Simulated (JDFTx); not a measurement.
C: converge calculation

System: C (P6₃/mmc, 4 atoms in the cell).
Method: Kohn-Sham DFT of a periodic cell, RPBE, PseudoDojo-SR-PBE-0.4.1-standard, no spin polarisation (JDFTx 1.7.0 (patched build)).

The structure derives from an entry of the Crystallography Open Database.

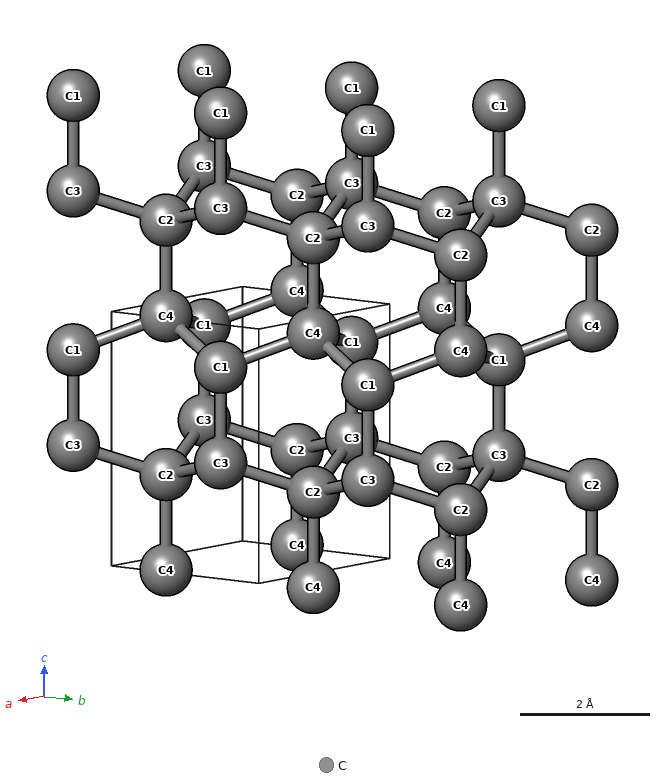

Fig. 1: The structure as given in the input (ball-and-stick view of the cell of the calculation, repeated 2 × 3 × 2, seen at an oblique angle; atoms are numbered from 1 in the order of the input).

Results in brief

- outcome: converged
- space group (tolerance 0.01 Å): P6₃/mmc (194)
- electrons treated: 16
- free energy: −622.0692 eV
- gap on the k-point mesh: 4.44 eV
- pressure: 5.57 GPa
- largest force (length of the vector): 0.015 eV/Å
- hardware: 1 thread of Arm Neoverse V1, 24 GiB of memory available, shared host
- wall time: 12 s
- peak memory: 0.07 GiB

Settings chosen away from the usual ones: k_mesh set to [5, 5, 3]. The settings depart from the standard set-up of this series, which can bear on the numbers. Notes on the run: WARNING: the last solve of the electrons (or of bands or displaced states from it) ended unconverged.

Input
```
include C.lattice
coords-type Lattice
include C.ionpos

ion-species pseudo/C.upf
elec-cutoff 41 328
elec-ex-corr gga-x-rpbe gga-c-pbe
kpoint-folding 5 5 3
elec-smearing Fermi 0.0018374661
elec-n-bands 14
electronic-SCF nIterations 100 energyDiffThreshold 1e-09
electronic-minimize nIterations 30 energyDiffThreshold 1e-7
converge-empty-states yes
forces-output-coords Cartesian

dump-name run.$VAR
dump End Ecomponents EigStats BandEigs Kpoints Forces Stress
```

File C.lattice
```
lattice \
    4.7660782589    -2.3830391295     0.0000000000 \
    0.0000000000     4.1275448487     0.0000000000 \
    0.0000000000     0.0000000000     7.7830260169
```

File C.ionpos
```
ion C      0.6666666667     0.3333333333     0.9375000000 1
ion C      0.3333333333     0.6666666667     0.4375000000 1
ion C      0.6666666667     0.3333333333     0.5625000000 1
ion C      0.3333333333     0.6666666667     0.0625000000 1
```

Run as:
```bash
jdftx -c 1 -i C.in -o C.out
```

What the program printed
```
*************** JDFTx 1.7.0 (patched build) ***************

Input parsed successfully to the following command list (including defaults):
[... the input with its defaults ...]

---------- Setting up symmetries ----------

Found 24 point-group symmetries of the bravais lattice
Found 24 space-group symmetries with basis
Applied RMS atom displacement 2.7517e-10 bohrs to make symmetries exact.

---------- Initializing the Grid ----------
R =
[      4.76608     -2.38304            0  ]
[            0      4.12754            0  ]
[            0            0      7.78303  ]
unit cell volume = 153.109
G =
[    1.31831   0.761129         -0  ]
[          0    1.52226          0  ]
[          0         -0   0.807293  ]
Minimum fftbox size, Smin = [  40  40  64  ]
Chosen fftbox size, S = [  40  40  64  ]

---------- Initializing tighter grid for wavefunction operations ----------
R =
[      4.76608     -2.38304            0  ]
[            0      4.12754            0  ]
[            0            0      7.78303  ]
unit cell volume = 153.109
G =
[    1.31831   0.761129         -0  ]
[          0    1.52226          0  ]
[          0         -0   0.807293  ]
Minimum fftbox size, Smin = [  28  28  48  ]
Chosen fftbox size, S = [  28  28  48  ]

---------- Exchange Correlation functional ----------
Initialized LibXC exchange functional 'Hammer, Hansen, and Norskov'
Initialized LibXC correlation functional 'Perdew, Burke & Ernzerhof'

---------- Setting up pseudopotentials ----------
Width of ionic core gaussian charges (only for fluid interactions / plotting) set to 0

Reading pseudopotential file 'pseudo/C.upf':
  'C' pseudopotential, 'PBE' functional
  Generated using ONCVPSP code by D. R. Hamann
  4 valence electrons, 2 orbitals, 4 projectors, 1001 radial grid points, with lMax = 1
    2S    l: 0   occupation:  2.0   eigenvalue: -0.505335
    2P    l: 1   occupation:  2.0   eigenvalue: -0.194238
  Core radius for overlap checks: 1.21 bohrs.

Initialized 1 species with 4 total atoms.

Folded 1 k-points by 5x5x3 to 75 k-points.

---------- Setting up k-points, bands, fillings ----------
Reduced to 10 k-points under symmetry.
Computing the number of bands and number of electrons
Calculating initial fillings.
nElectrons:  16.000000   nBands: 14   nStates: 10

----- Setting up reduced wavefunction bases (one per k-point) -----
average nbasis = 1919.453 , ideal nbasis = 1919.867

---------- Setting up ewald sum ----------
Optimum gaussian width for ewald sums = 1.693950 bohr.
Real space sum over 1089 unit cells with max indices [  5  5  4  ]
Reciprocal space sum over 2873 terms with max indices [  6  6  8  ]

---------- Allocating electronic variables ----------
Initializing wave functions:  linear combination of atomic orbitals
C pseudo-atom occupations:   s ( 2 )  p ( 2 )
	FillingsUpdate:  mu: +0.545328961  nElectrons: 16.000000
LCAOMinimize: Iter:   0  F: -22.7386252126567321  |grad|_K:  6.398e-04  alpha:  1.000e+00
	FillingsUpdate:  mu: +0.543886480  nElectrons: 16.000000
LCAOMinimize: Iter:   1  F: -22.7391950530908389  |grad|_K:  6.507e-06  alpha:  9.632e-01  linmin:  5.713e-02  cgtest: -1.471e-01
	FillingsUpdate:  mu: +0.543889532  nElectrons: 16.000000
LCAOMinimize: Iter:   2  F: -22.7391951068036207  |grad|_K:  1.008e-06  alpha:  8.981e-01  linmin:  7.364e-05  cgtest:  1.497e-01
	FillingsUpdate:  mu: +0.543891639  nElectrons: 16.000000
LCAOMinimize: Iter:   3  F: -22.7391951082169044  |grad|_K:  5.584e-09  alpha:  9.631e-01  linmin: -5.134e-03  cgtest:  1.247e-02
LCAOMinimize: Encountered beta<0, resetting CG.
LCAOMinimize: Converged (|Delta F|<1.000000e-06 for 2 iters).

-------- Electronic minimization -----------
Will mix electronic density at each iteration.
	FillingsUpdate:  mu: +0.543891639  nElectrons: 16.000000
	FillingsUpdate:  mu: +0.535178867  nElectrons: 16.000000
SCF: Cycle:  0   F: -22.858726455032894   dF: -1.195e-01   |Residual|: 1.017e-01   |deigs|: 4.993e-02
	FillingsUpdate:  mu: +0.545706470  nElectrons: 16.000000
SCF: Cycle:  1   F: -22.860173942239570   dF: -1.447e-03   |Residual|: 5.200e-02   |deigs|: 7.139e-03
	FillingsUpdate:  mu: +0.557026026  nElectrons: 16.000000
SCF: Cycle:  2   F: -22.860610310485463   dF: -4.364e-04   |Residual|: 5.805e-03   |deigs|: 8.485e-03
	FillingsUpdate:  mu: +0.556610648  nElectrons: 16.000000
SCF: Cycle:  3   F: -22.860618517369591   dF: -8.207e-06   |Residual|: 2.226e-03   |deigs|: 3.136e-04
	FillingsUpdate:  mu: +0.556889330  nElectrons: 16.000000
SCF: Cycle:  4   F: -22.860620366751355   dF: -1.849e-06   |Residual|: 3.879e-04   |deigs|: 2.704e-04
	FillingsUpdate:  mu: +0.556950268  nElectrons: 16.000000
SCF: Cycle:  5   F: -22.860620554018737   dF: -1.873e-07   |Residual|: 1.054e-04   |deigs|: 5.483e-05
	FillingsUpdate:  mu: +0.556959457  nElectrons: 16.000000
SCF: Cycle:  6   F: -22.860620605135054   dF: -5.112e-08   |Residual|: 3.490e-05   |deigs|: 3.474e-05
	FillingsUpdate:  mu: +0.556957378  nElectrons: 16.000000
SCF: Cycle:  7   F: -22.860620618043800   dF: -1.291e-08   |Residual|: 1.973e-05   |deigs|: 3.015e-05
	FillingsUpdate:  mu: +0.556953426  nElectrons: 16.000000
SCF: Cycle:  8   F: -22.860620622730075   dF: -4.686e-09   |Residual|: 2.549e-06   |deigs|: 2.748e-05
	FillingsUpdate:  mu: +0.556952723  nElectrons: 16.000000
SCF: Cycle:  9   F: -22.860620624631128   dF: -1.901e-09   |Residual|: 2.535e-06   |deigs|: 2.444e-05
	FillingsUpdate:  mu: +0.556952278  nElectrons: 16.000000
SCF: Cycle: 10   F: -22.860620625136058   dF: -5.049e-10   |Residual|: 1.879e-06   |deigs|: 2.146e-05
	FillingsUpdate:  mu: +0.556952727  nElectrons: 16.000000
SCF: Cycle: 11   F: -22.860620625380502   dF: -2.444e-10   |Residual|: 7.380e-07   |deigs|: 4.543e-05
SCF: Converged (|Delta E|<1.000000e-09 for 2 iters).

Setting wave functions to eigenvectors of Hamiltonian
Converging empty states (this may take a while):
EmptyStates: None of the convergence criteria satisfied.
|deigs|: 9.034e-05

# Stress tensor in Cartesian coordinates [Eh/a0^3]:
[  8.30696e-05            0            0  ]
[            0  8.30696e-05            0  ]
[            0            0 -0.000734546  ]

# Ionic positions in lattice coordinates:
ion C   0.666666666666667   0.333333333333333   0.937500000000000 1
ion C   0.333333333333333   0.666666666666667   0.437500000000000 1
ion C   0.666666666666667   0.333333333333333   0.562500000000000 1
ion C   0.333333333333333   0.666666666666667   0.062500000000000 1

# Forces in Cartesian coordinates:
force C  -0.000000000000000  -0.000000000000000  -0.000282457217082 1
force C   0.000000000000000  -0.000000000000000  -0.000282457217082 1
force C   0.000000000000000   0.000000000000000   0.000282457217082 1
force C  -0.000000000000000  -0.000000000000000   0.000282457217082 1

# Energy components:
   Eewald =      -25.5367483187143698
       EH =        1.9857208667020281
     Eloc =       -7.6826807830614925
      Enl =       -1.1411377077713019
      Exc =       -8.6992523356006934
 Exc_core =        1.2185130652428242
       KE =       16.9949645878225049
-------------------------------------
     Etot =      -22.8606206253805020
       TS =        0.0000000000000004
-------------------------------------
        F =      -22.8606206253805020

IonicMinimize: Iter:   0  F: -22.860620625380502  |grad|_K:  1.631e-04
IonicMinimize: None of the convergence criteria satisfied after 0 iterations.

#--- Lowdin population analysis ---
# oxidation-state C +0.015 +0.015 +0.015 +0.015

Dumping 'run.eigStats' ...
	eMin: -0.297652 at state 0 ( [ +0.000000 +0.000000 +0.000000 ] spin 0 )
	HOMO: +0.502255 at state 0 ( [ +0.000000 +0.000000 +0.000000 ] spin 0 )
	mu  : +0.556953
	LUMO: +0.665539 at state 8 ( [ +0.200000 +0.400000 +0.000000 ] spin 0 )
	eMax: +1.020954 at state 4 ( [ +0.000000 +0.400000 +0.000000 ] spin 0 )
	HOMO-LUMO gap: +0.163284
	Optical gap  : +0.176836 at state 0 ( [ +0.000000 +0.000000 +0.000000 ] spin 0 )
WARNING: the last solve of the electrons (or of bands or displaced states from it) ended unconverged.
Done!
```
